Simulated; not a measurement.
## Single-point calculation, with input and output: GaN

GaN (4 atoms in the cell), computed with DFT PBE, scalar-relativistic, plane waves, PAW, no spin polarisation.

The structure derives from an entry of the Crystallography Open Database. It belongs to a series of runs on one base structure; here: strain +0.025 along x and y, +0.025 along z, atoms carried along. Figures and captions count atoms from 1; the log counts them from 0 in places.

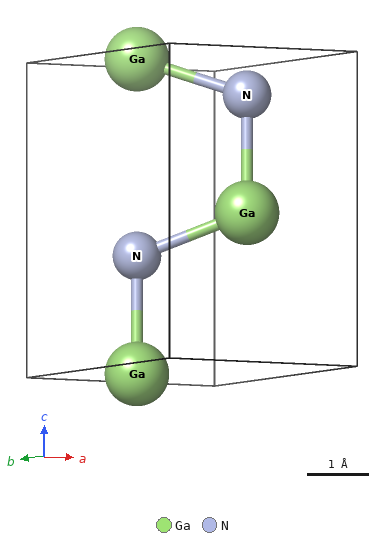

Fig. 1: The structure as given in the input (ball-and-stick view of the cell of the calculation, seen at an oblique angle). An atom can appear more than once, as a periodic image.

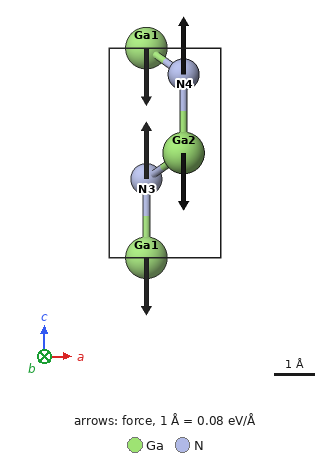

Fig. 2: Forces on the atoms as black arrows (ball-and-stick view of the cell of the calculation, along the b axis; atoms are numbered from 1 in the order of the input). The largest act on Ga1, Ga2 (0.12 eV/Å); N3, N4 (0.12 eV/Å). The geometry is not a stationary point of this energy.

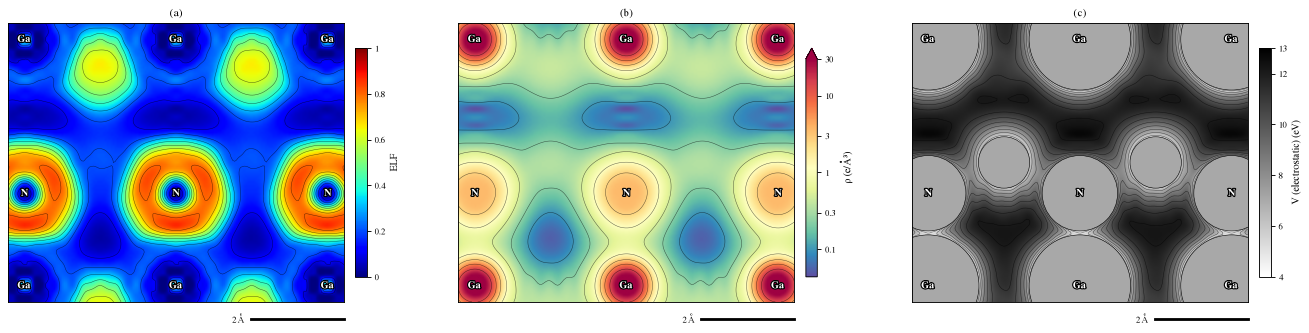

Fig. 3: (a) ELF; (b) valence charge density (pseudo); (c) electrostatic potential energy of an electron on the (100) plane of the conventional cell. Grey discs, where drawn, cover atomic cores. Ga–N (1.99 Å): ρ at the midpoint is about 0.69 e/Å³; the ELF is about 0.45 at the midpoint. Away from the nuclei the density in this plane falls to 0.04 e/Å³ at its lowest. Outside the cores the potential energy rises away from the atoms and is highest about 1.3 Å from the nearest atoms; outside the discs it spans about 8 eV, and its zero is arbitrary. The plotted fields are those of the smooth pseudo-waves, so they aren't physical inside the PAW spheres.

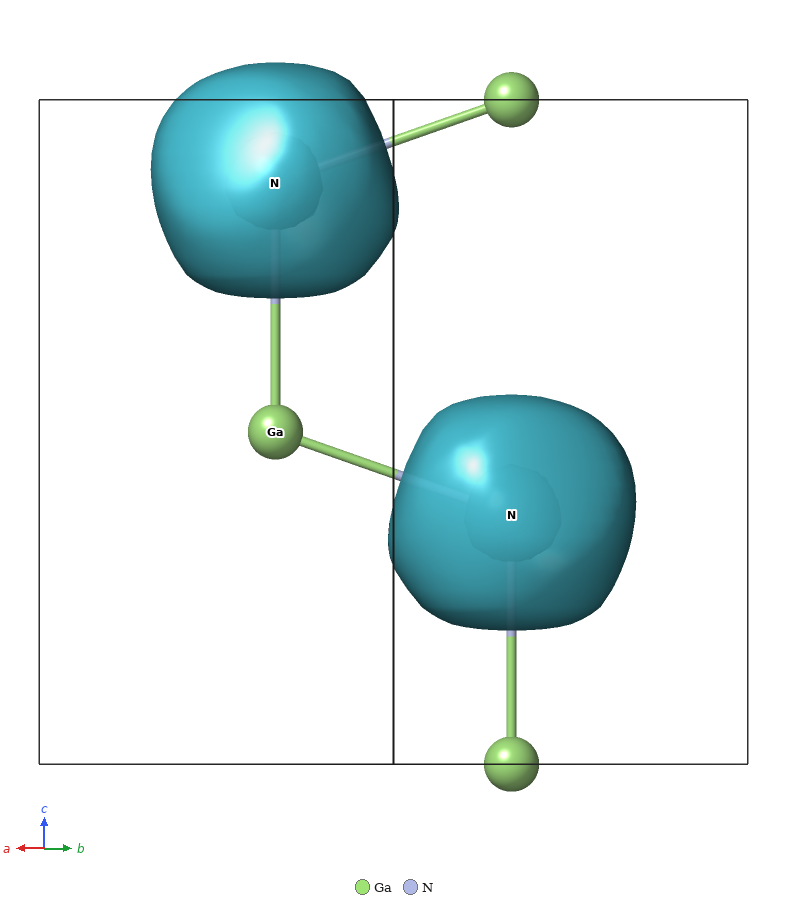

Fig. 4: Isosurface of the ELF at 0.6 (cyan), seen along [110]. Only the valence region is drawn (cores and ρ < 0.01 e/Å³ removed). Sticks mark near contacts. The outline is the cell set on symmetry axes. Profiles from the grid: Ga–N (1.99 Å): the ELF is about 0.45 at the midpoint.

The input that produced these results follows, with the program's output.

The input:
```yaml
crystal:
  lattice:
    - [3.259499652, 0.0, 0.0]
    - [-1.629749826, 2.8228095022, 0.0]
    - [0.0, 0.0, 5.29515]
  atoms:
    - { symbol: Ga, position: [0.3333333333, 0.6666666667, 0.0] }
    - { symbol: Ga, position: [0.6666666667, 0.3333333333, 0.5] }
    - { symbol: "N", position: [0.3333333333, 0.6666666667, 0.375] }
    - { symbol: "N", position: [0.6666666667, 0.3333333333, 0.875] }
basis:
  ecutwfc: 420
kpoints:
  mp_grid: { grid: [12, 12, 6] }
hamiltonian:
  xc: pbe
scf:
  occupations: { method: gaussian, width: 0.05 }
output:
  forces: true
  stress: true
  eigenvalues: true
  write_density: true
  write_potential: true
  elf: true
  volumetric_format: npy
```

Run as:
```bash
dft run input.yaml --threads 1 --pin off --max-ram 2560MiB --backend cpu --events-out ev --progress --plain --runs-dir out
```

Output:
```
Engine: dft, x86_64-unknown-linux-gnu
Pseudopotentials: kind: paw
Pseudopotential: Ga, paw, valence charge 13, recommended cutoff 420 eV (normal), Ga.paw
Pseudopotential: N, paw, valence charge 5, recommended cutoff 420 eV (normal), N.paw
Functional definition: PBE
  parameter kappa = 0.804
  parameter beta = 0.06672455060314922
  exchange = pbe_x(kappa = kappa, mu = beta*pi^2/3)
  correlation = pbe_c(beta = beta)
Crystal: 4 atoms, lattice volume = 48.720 Å³
Basis set: ecut = 420 eV, 989 PW (Γ), exchange–correlation on 48×48×72 points (8 copies of the dense FFT grid, shifted against one another)
Bands: 22, of which v1, the nominal top of the filled ones, is band 18 counted from 1 (17 counted from 0)
Symmetry: 12 space group operations
Space group: P63mc (ITA 186), of the structure as read, at distance tolerance 3.7e-5 Å
k-points: 76 of 864 (time reversal used)
Non-local potential: Ga, projectors of the file, l = 0: 2, l = 1: 2, l = 2: 3, l = 3: 1
Non-local potential: N, projectors of the file, l = 0: 2, l = 1: 2, l = 2: 1
PAW form: soft (Blöchl's): semilocal exchange-correlation on the pseudo side does not see the compensation charge
PAW one-centre angular grid: Ga, 590 points (default); XC on 64 Gauss nodes
PAW one-centre angular grid: N, 110 points (default); XC on 64 Gauss nodes
Initial density: superposition of atomic densities (neutral atoms: chi_scale 0, normalization atom), corrected by the library's trained network
Initial wavefunctions: pseudopotential atomic-orbital guess
Functional: x = pbe(κ = 0.804, μ = 0.2195149727645171), c = pbe(β = 0.06672455060314922)
SCF iter   1: F=—  HF=-8335.804745 eV  |F-HF|=—  |Δ(HF+E_count)|=         —  Δρ=9.63e-4  dr2=3.47e-4  ethr=1.77e-3  ⟨swp⟩=5.2  Hψ=6649  notcnv=0
preconditioner: auto → Resta (q_TF=auto, 2.594 Å⁻¹)  ε∞=4.9  [insulator: Δε(μ)=1.463 eV  Ē_g=16.139 eV  σ=0.050 eV  W_gap=1.00  n_scr=22 (ndim 8)  ℏωp=31.9 eV  f_vac=0.012  D(μ)=0.00/eV (n_scr^D=0)  ε∞_Penn≈4.9]
SCF iter   2: F=—  HF=-8335.805233 eV  |F-HF|=—  |Δ(HF+E_count)|=   4.88e-4  Δρ=4.01e-4  dr2=3.35e-5  ethr=9.64e-7  ⟨swp⟩=2.1  Hψ=3663  notcnv=0
SCF iter   3: F=—  HF=-8335.805366 eV  |F-HF|=—  |Δ(HF+E_count)|=   1.33e-4  Δρ=1.93e-4  dr2=8.76e-6  ethr=9.31e-8  ⟨swp⟩=2.0  Hψ=2852  notcnv=0
SCF iter   4: F=—  HF=-8335.805398 eV  |F-HF|=—  |Δ(HF+E_count)|=   3.26e-5  Δρ=6.76e-5  dr2=1.68e-6  ethr=2.43e-8  ⟨swp⟩=2.0  Hψ=3001  notcnv=0
SCF iter   5: F=—  HF=-8335.805402 eV  |F-HF|=—  |Δ(HF+E_count)|=   4.03e-6  Δρ=2.32e-5  dr2=1.37e-7  ethr=4.68e-9  ⟨swp⟩=2.0  Hψ=3037  notcnv=0
SCF iter   6: F=-8335.805403 eV  HF=-8335.805403 eV  |F-HF|=2.29e-9  |Δ(HF+E_count)|=   3.04e-7  Δρ=4.61e-6  dr2=8.47e-9  ethr=2.78e-10  ⟨swp⟩=8.2  Hψ=10888  notcnv=0
SCF 1 converged in 6 iterations: F = -8335.805403 eV  dr2 = 8.47e-9
  greatest PAW one-centre occupation: 0.995 electrons in one spin orbital (limit 2), on the Ga atom at site 1 (counted from 0), in its partial waves of l = 2
SCF converged after 6 iterations
Free energy (F): -8335.805403 eV
Harris-Foulkes:  -8335.805403 eV  (|F-HF|=2.29e-9)
Internal energy: -8335.805403 eV  (E = F + TS)
E sigma→0 (E₀):  -8335.805403 eV
Fermi energy:    9.493246 eV
--- Per-component energies (eV) ---
  E_band       = -40.679174
  E_kinetic    = 489.391107
  E_local      = -4004.429001  (includes V_loc(G=0)·N_el)
  E_nonlocal   = 948.481399
  E_hartree    = 1833.779707
  E_xc         = -255.782695
  E_vxc        = -265.859447  (∫ρ·V_xc dr)
  E_paw        = -4241.073300  (= ΣΔE_a)
  E_vpaw       = -875.822659  (= ΣTr[D̂ρ^β])
  E_aug_tail   = 0.000022  (compensation charges beyond the density's cutoff)
  E_ewald      = -3106.172642
  E_smearing   = -0.000000  (= −TS)
  E_closure    = 0.000000  (closes the sum)
  Σ components = -8335.805403   (vs F -8335.805403, Δ=0.00e0)
--- Forces (eV/Å), atoms counted from 1 ---
  atom   1  Ga    -0.00000000    -0.00000000    -0.11697817
  atom   2  Ga     0.00000000     0.00000000    -0.11697817
  atom   3  N      0.00000000    -0.00000000     0.11696266
  atom   4  N     -0.00000000     0.00000000     0.11696266
  max |Σ_I F_I| component: 3.10e-5 eV/Å
--- Stress (GPa, compression-positive) ---
       -6.128886       0.000000       0.000000
        0.000000      -6.128886      -0.000000
        0.000000       0.000000      -4.557989
  P = ⅓ Tr σ = -5.6053 GPa (-56.053 kbar)
--- Band table (eV; the first three rows and the last of 76) ---
  k-point 0: bands = ["-6.6990", "-6.0105", "-4.6997", "-4.6822", "-4.6822", "-4.6320", "-4.6320", "-4.4816", "-4.4816", "-4.3990", "-4.3990", "-3.1203", "2.0819", "7.7858", "7.7858", "8.7010", "8.7568", "8.7568", "10.2285", "12.5863", "17.5839", "18.2617"]
  k-point 1: bands = ["-6.6288", "-6.0276", "-4.6811", "-4.6811", "-4.6729", "-4.6373", "-4.6373", "-4.4740", "-4.4740", "-4.4027", "-4.4027", "-3.3653", "2.5247", "7.8478", "7.8478", "7.8575", "8.6892", "8.6892", "10.9582", "12.6403", "17.3985", "18.2983"]
  k-point 2: bands = ["-6.4479", "-6.0945", "-4.6760", "-4.6760", "-4.6506", "-4.6506", "-4.5662", "-4.4550", "-4.4550", "-4.4141", "-4.4141", "-3.8695", "3.6161", "6.4719", "8.0189", "8.0189", "8.5047", "8.5047", "11.9452", "12.7262", "17.0185", "17.4664"]
  k-point 75: bands = ["-5.8899", "-5.8899", "-4.5847", "-4.5847", "-4.5715", "-4.5715", "-4.4630", "-4.4630", "-4.4419", "-4.4419", "-2.7222", "-2.7222", "2.8763", "2.8763", "4.9056", "4.9056", "7.3849", "7.3849", "14.7807", "14.7807", "15.8927", "15.8927"]
```

Summary:

| quantity | value |
| --- | --- |
| outcome | converged |
| space group (tolerance 0.01 Å) | P6₃mc (186) |
| electrons treated | 36 |
| free energy | −8335.8054 eV |
| Fermi energy | 9.493 eV |
| gap on the k-point mesh | 1.47 eV |
| pressure | −5.61 GPa |
| largest force (length of the vector) | 0.117 eV/Å |
| hardware | 1 thread of Intel Xeon (Sapphire Rapids), 32 GiB of memory available, shared host |
| wall time | 5.8 s |
| peak memory | 0.43 GiB |

Remarks:

The cell is under a tension of 5.6 GPa at this level, so it is not at its volume of zero pressure.
